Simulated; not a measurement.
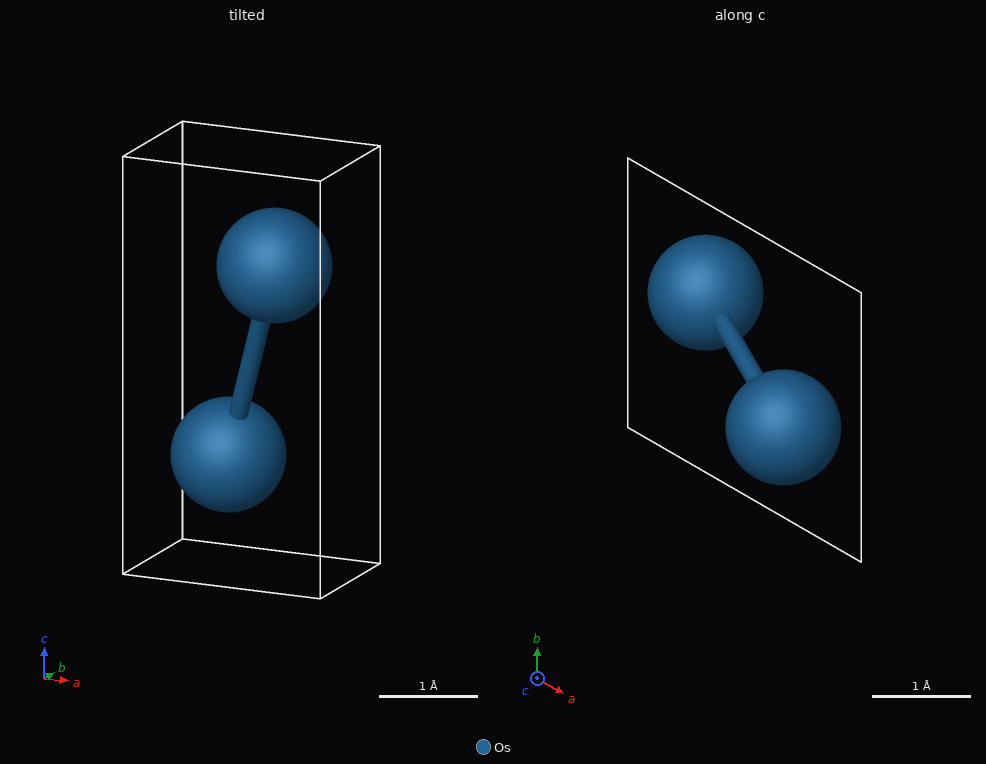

View slightly off an axis and along the c axis, drawn as a ball-and-stick model. The edges of the conventional unit cell are marked.

Lattice: a = 2.76 Å, b = 2.76 Å, c = 4.32 Å, α = 90.00°, β = 90.00°, γ = 120.00°.

Bonds shown: Os–Os up to 3.01 Å (cut-off distances).

### Determine the atoms per cell.

2 (osmium), counting shared atoms by their share.

### State the space group and its number.

P6_3/mmc (No. 194), with Os on 2c.

### What extended units do the bonds make?

The bonds build a three-dimensional framework.

Origin of the cell: a structure as deposited in the Crystallography Open Database. The cell was then strained or its atoms displaced on purpose. It went into a calculation with the program.

At this level of theory the cell isn't at rest (stretched, at -11 GPa), so its distances can differ from those at equilibrium, the more so the softer the solid.

The run behind this (2 atoms in its input) took 4.1 s of wall time on one thread of Arm Neoverse V2, with a peak memory of 0.38 GiB. The host was shared with other jobs. The program was a development build.
